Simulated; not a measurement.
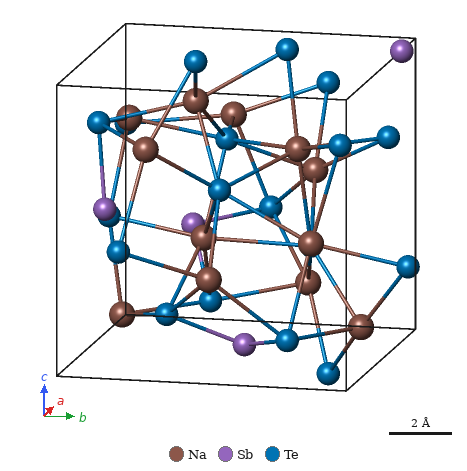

The image is a ball-and-stick drawing of a crystal, viewed from a general direction. Thin lines show the conventional unit cell, with boundary atoms drawn in all their periodic places. Cell: a = 9.678 Å, b = 9.678 Å, c = 9.678 Å, α = 90.00°, β = 90.00°, γ = 90.00°.

What structure is drawn here?

Chemical formula Na$_{3}$SbTe$_{3}$. The symmetry is that of P2_13 (No. 198), on a primitive cubic lattice. The cell has 28 atoms, namely 12 Na, 4 Sb, 12 Te. The Na atoms are each bonded to six Te at about 3.2 to 3.5 Å. About every Sb there are three Te in a trigonal pyramidal arrangement at about 2.8 Å. About every Te there are six Na and one Sb (about 3.2 to 3.5 Å to Na, 2.8 Å to Sb). With all bonds counted the structure is a three-dimensional framework. Leaving out the bonds to Na, what remains is separate SbTe3 groups.

It goes back to a structure listed in the Materials Project. The atoms were relaxed in a fixed cell with DFT, PBE, plane-wave PAW, scalar-relativistic.

Time and hardware: the run behind this (28 atoms in its input) needed 2 min of wall time on 2 threads of Arm Neoverse V2, with a peak memory of 2.6 GiB. The host was shared, and the program was a development build.
